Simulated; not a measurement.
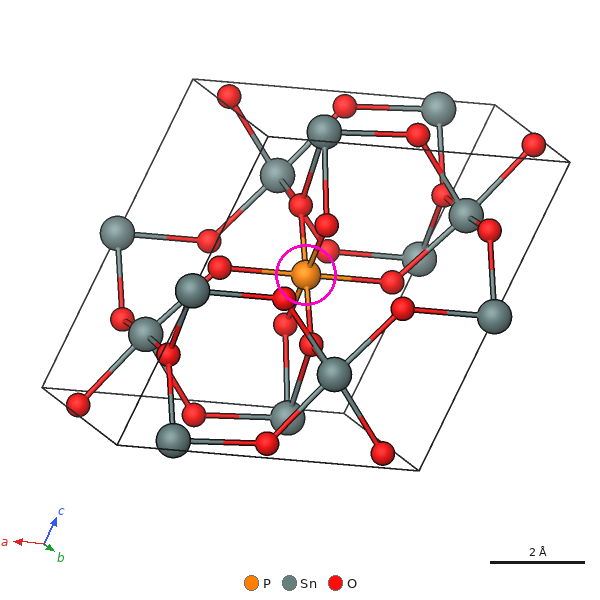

Shown here is a ball-and-stick view of the crystal, taken from a general direction. The frame is the supercell; atoms at its boundary are shown with their periodic copies. The host is SnO$_{2}$, in a cell of 24 sites, and the cell carries a charge of +1. A ring marks the defect's site.

Q: Name the defect and give its surroundings.

A: Phosphorus on a tin site (a substitutional impurity). It is bonded to six O in a distorted octahedral arrangement at about 1.8 to 1.9 Å.

The atoms were relaxed in the host's cell with DFT PBEsol, scalar-relativistic, plane waves, PAW.

Time and hardware: the PBEsol relaxation behind this (24 atoms in its input) took 19 s of wall time on 8 threads of Arm Neoverse V1, with a peak memory of 1.6 GiB. The machine was shared with other jobs. The program was a development build.
